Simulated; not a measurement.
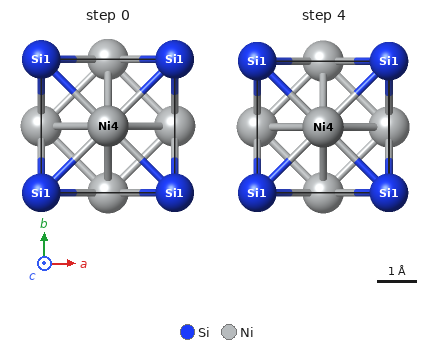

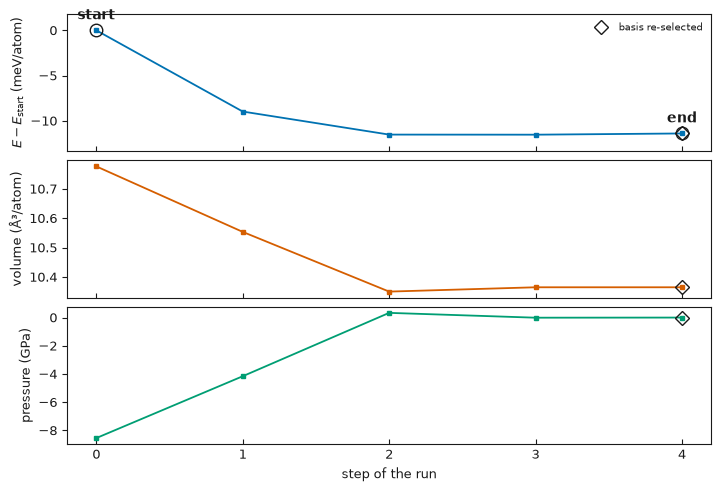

First and last geometry of a relaxation of solid SiNi$_{3}$ (set up in Pm-3m), with the history of the run. Style: ball-and-stick. Shown: the cell of the calculation, along the c axis.

Case: relaxed again under DFT PBEsol, scalar-relativistic, plane waves, PAW.

All numbers below come from an electronic-structure code, DFT PBEsol, scalar-relativistic, plane waves, PAW. Settings: plane-wave cutoff 420 eV; k-point mesh 12 × 12 × 12; occupations gaussian; smearing width 0.1 eV; no spin polarisation; cell and atoms relaxed; force threshold 0.005 eV/Å; at most 50 steps.

Did the run converge, and what did it change?

Answer. It converged. Over 3 accepted moves (4 points after the start) the energy falls by 11.4 meV per atom. All forces vanish by symmetry, so only the cell relaxes. The pressure goes from −8.54 to 0.00 GPa. The SCF was repeated once at an unchanged geometry on a basis and grid sized afresh for the cell, which shifted the energy by 0.1 meV per atom at most. No atom moves by more than 0.005 Å relative to the cell. Cell: a = b = c 3.506 → 3.461 Å (−1.3 %). Volume −3.8 %. Among the contacts that change: Ni–Si 2.479 → 2.447 Å, Ni–Ni 2.479 → 2.447 Å. The space group stays Pm-3m (No. 221). Cost: 18 s on 1 thread of INTEL(R) XEON(R) PLATINUM 8581C CPU @ 2.30GHz (Emerald Rapids), on a shared host, peak memory 0.46 GiB.
